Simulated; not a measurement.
# A series of single points on MgO

System: MgO (Cm, 8 atoms in the cell).
Method: DFT PBE, scalar-relativistic, plane waves, PAW, no spin polarisation.

The 5 runs differ only in the geometry, by a shift of atoms along one path in a fixed cell. The shift s is measured from run 3: O5 moves along the Cartesian direction (1.00, 0.00, 0.00). The structure derives from a Materials Project entry.

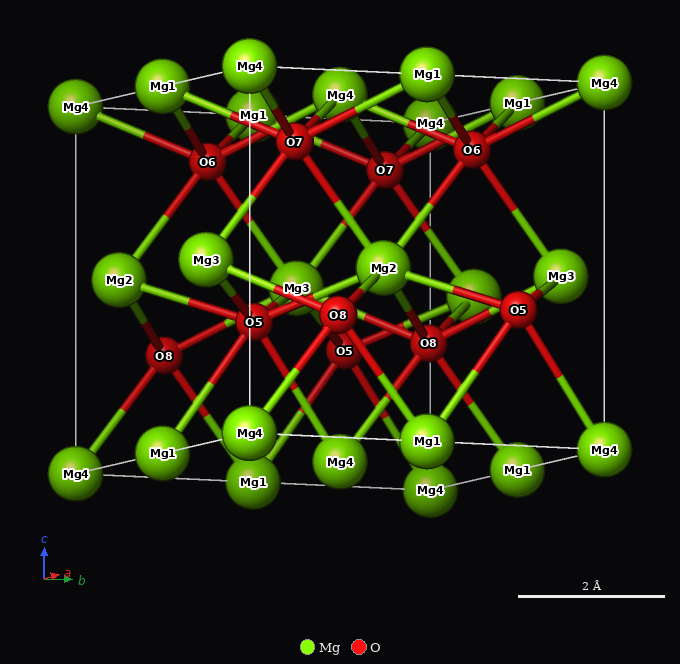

Figure 1. The structure of run 3 (ball-and-stick view of the cell 2 times as large as that of the calculation, set on its symmetry axes, seen at an oblique angle; atoms are numbered from 1 in the order of the input).

### Input of run 3
```yaml
crystal:
  lattice:
    - [1.468862238, 2.5441440255, 2.6797873418]
    - [-1.468862238, -2.5441440255, 2.6797873418]
    - [4.4065867139, -2.5441440255, 0.0]
  atoms:
    - { symbol: Mg, position: [0.5, 0.5, 0.0] }
    - { symbol: Mg, position: [0.25, 0.75, 0.5] }
    - { symbol: Mg, position: [0.75, 0.25, 0.5] }
    - { symbol: Mg, position: [0.0, 0.0, 0.0] }
    - { symbol: O, position: [0.767019976, 0.732980024, 0.3673732852] }
    - { symbol: O, position: [0.5, 1.0, 0.8333333333] }
    - { symbol: O, position: [0.0, 0.5, 0.8333333333] }
    - { symbol: O, position: [0.25, 0.25, 0.3333333333] }
basis:
  ecutwfc: 420
kpoints:
  mp_grid: { grid: [6, 6, 6] }
hamiltonian:
  xc: pbe
scf:
  occupations: { method: gaussian, width: 0.05 }
output:
  forces: true
  stress: true
  eigenvalues: true
```

Command:
```bash
dft run input.yaml --threads 1 --pin off --max-ram 2560MiB --backend cpu --events-out ev --progress --plain --runs-dir out
```

Lattice vectors (Å) and fractional positions of run 3:
```
   1.468862    2.544144    2.679787
  -1.468862   -2.544144    2.679787
   4.406587   -2.544144    0.000000
Mg  0.500000  0.500000  0.000000
Mg  0.250000  0.750000  0.500000
Mg  0.750000  0.250000  0.500000
Mg  0.000000  0.000000  0.000000
O   0.767020  0.732980  0.367373
O   0.500000  1.000000  0.833333
O  -0.000000  0.500000  0.833333
O   0.250000  0.250000  0.333333
```

Run 4 differs from it as follows:
```diff
-    - { symbol: O, position: [0.767019976, 0.732980024, 0.3673732852] }
+    - { symbol: O, position: [0.775529964, 0.724470036, 0.3843932612] }
```

### Results, with one run withheld

```tsv
run	shift s of O5 (Å)	free energy per atom, from the lowest run given (meV)	pressure (GPa)	gap on the mesh (eV)	force along the path (eV/Å)
1	−0.4000	15.09	0.77	2.99	1.631
2	−0.1000	0.00	0.19	3.02	−0.793
3	0.0000	15.07	0.77	3.00	−1.628
4	0.1000	?	?	?	?
5	0.3000	130.56	5.02	2.54	−4.693
```

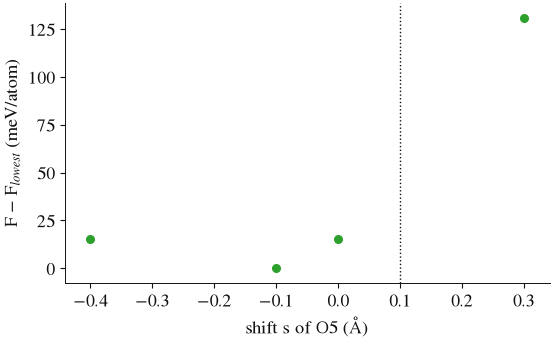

Figure 2. Free energy per atom of the runs given; the dotted line marks run 4.

Estimate the energy of run 4 from the others.

A quadratic polynomial in the coordinate, fitted to the 4 runs given, misses them by at most 0.70 meV per atom. With x = s + 0.0500, it reads F = 6.1748 + 164.67 x + 544.08 x² (meV per atom). At run 4 it gives 43.12 meV per atom, and the run itself gives 41.04. The slope of the fit gives a force −dF/ds of −2.623 eV/Å along the path (summed over the atoms that move), and the printed forces give −2.543 eV/Å. The fit has its minimum at s = −0.2013 Å. The gap on the mesh lies between 2.54 eV (run 5) and 3.02 eV (run 2); run 4 has 2.88 eV. These are gaps of this functional on this mesh, which can miss the band edges; they aren't the measured gap.

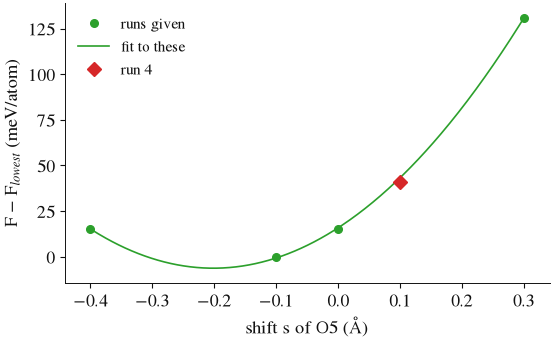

Figure 3. The fit and the withheld run.

### Output, shortened to warnings, some set-up lines, iterations and results (run 4)
```
Basis set: ecut = 420 eV, 1581 PW (Γ), exchange–correlation on 54×54×72 points (8 copies of the dense FFT grid, shifted against one another)
Symmetry: 2 space group operations
k-points: 68 of 216 (time reversal used)
Initial density: superposition of atomic densities (neutral atoms: chi_scale 0, normalization atom), corrected by the library's trained network
[...]
SCF iter   1: F=—  HF=-9973.482289 eV  |F-HF|=—  |Δ(HF+E_count)|=         —  Δρ=1.89e-3  dr2=2.31e-3  ethr=1.77e-3  ⟨swp⟩=6.9  Hψ=11972  notcnv=0  defer=14
SCF iter   2: F=—  HF=-9973.482366 eV  |F-HF|=—  |Δ(HF+E_count)|=   7.64e-5  Δρ=8.74e-4  dr2=2.89e-4  ethr=3.61e-6  ⟨swp⟩=2.2  Hψ=4653  notcnv=0  defer=51
SCF iter   3: F=—  HF=-9973.482718 eV  |F-HF|=—  |Δ(HF+E_count)|=   3.52e-4  Δρ=4.22e-4  dr2=8.58e-5  ethr=4.52e-7  ⟨swp⟩=2.1  Hψ=2971  notcnv=0  defer=18
SCF iter   4: F=—  HF=-9973.482749 eV  |F-HF|=—  |Δ(HF+E_count)|=   3.16e-5  Δρ=9.50e-5  dr2=5.13e-6  ethr=1.34e-7  ⟨swp⟩=2.0  Hψ=3520  notcnv=0  defer=18
SCF iter   5: F=—  HF=-9973.482749 eV  |F-HF|=—  |Δ(HF+E_count)|=   7.08e-7  Δρ=3.16e-5  dr2=4.88e-7  ethr=8.01e-9  ⟨swp⟩=2.0  Hψ=3551  notcnv=0  defer=18
SCF iter   6: F=-9973.482749 eV  HF=-9973.482749 eV  |F-HF|=1.32e-9  |Δ(HF+E_count)|=   3.07e-7  Δρ=9.30e-6  dr2=4.10e-8  ethr=1.56e-10  ⟨swp⟩=8.0  Hψ=10741  notcnv=0
SCF 1 converged in 6 iterations: F = -9973.482749 eV  dr2 = 4.10e-8
SCF converged after 6 iterations
Free energy (F): -9973.482749 eV
Harris-Foulkes:  -9973.482749 eV  (|F-HF|=1.32e-9)
Internal energy: -9973.482749 eV  (E = F + TS)
E sigma→0 (E₀):  -9973.482749 eV
Fermi energy:    9.408624 eV
--- Per-component energies (eV) ---
  E_band       = -1224.249168
  E_kinetic    = 1018.156591
  E_local      = -6660.361287  (includes V_loc(G=0)·N_el)
  E_nonlocal   = 571.515595
  E_hartree    = 2317.522538
  E_xc         = -419.345451
  E_vxc        = -537.265827  (∫ρ·V_xc dr)
  E_paw        = -1800.382693  (= ΣΔE_a)
  E_vpaw       = -251.349888  (= ΣTr[D̂ρ^β])
  E_aug_tail   = 0.009759  (compensation charges beyond the density's cutoff)
  E_ewald      = -5000.597802
  E_smearing   = -0.000000  (= −TS)
  E_closure    = 0.000000  (closes the sum)
  Σ components = -9973.482749   (vs F -9973.482749, Δ=0.00e0)
--- Forces (eV/Å), atoms counted from 1 ---
  atom   1  Mg    -0.11491007     0.15868428    -0.15357108
  atom   2  Mg     0.67837591     0.14775270     0.23454575
  atom   3  Mg     0.67837591     0.14775270    -0.23454575
  atom   4  Mg    -0.11491007     0.15868428     0.15357108
  atom   5  O     -2.54323305    -0.59003839     0.00000000
  atom   6  O      0.60715860    -0.34234401     0.00000000
  atom   7  O      0.94107028    -0.25220520     0.00000000
  atom   8  O     -0.13189330     0.57174250    -0.00000000
  max |Σ_I F_I| component: 3.42e-5 eV/Å
--- Stress (GPa, compression-positive) ---
        2.743277       0.243346      -0.000000
        0.243347       1.225079      -0.000000
       -0.000000      -0.000000       1.322253
  P = ⅓ Tr σ = 1.7635 GPa (17.635 kbar)
```

Timing: 5 timed runs behind this (PBE single point; inputs of 8 atoms) needed 7.2 to 7.8 s of wall time each (median 7.7 s), on one thread of Intel Xeon 6975P-C (Granite Rapids). The hosts were shared with other jobs. The program was a development build.
